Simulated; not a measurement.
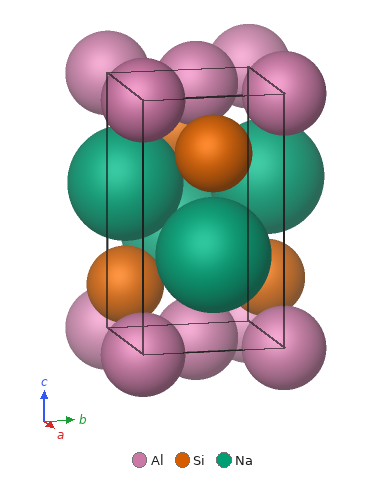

Space-filling representation of a periodic structure, projected slightly off an axis. The lines enclose the conventional unit cell; boundary atoms appear with their images.

Edges and angles: a = 4.16 Å, b = 4.16 Å, c = 7.42 Å, α = 90.00°, β = 90.00°, γ = 90.00°.

The composition is NaAlSi.

Determine the space group.

P4/nmm (No. 129), with Al on 2a, Si on 2c and Na on 2c.

Identify the structure type.

PbFCl type.

The model is a structure as deposited in the Crystallography Open Database, scaled to 101.5 % of the listed volume; its atoms and cell weren't optimised. It went into a calculation with the program.

At this level of theory the cell isn't at rest (force components up to 1.3 eV/Å), so its distances can differ from those at equilibrium, the more so the softer the solid.

The run behind this (6 atoms in its input) took 65 s of wall time on one thread (processor not recorded). The program was a development build.
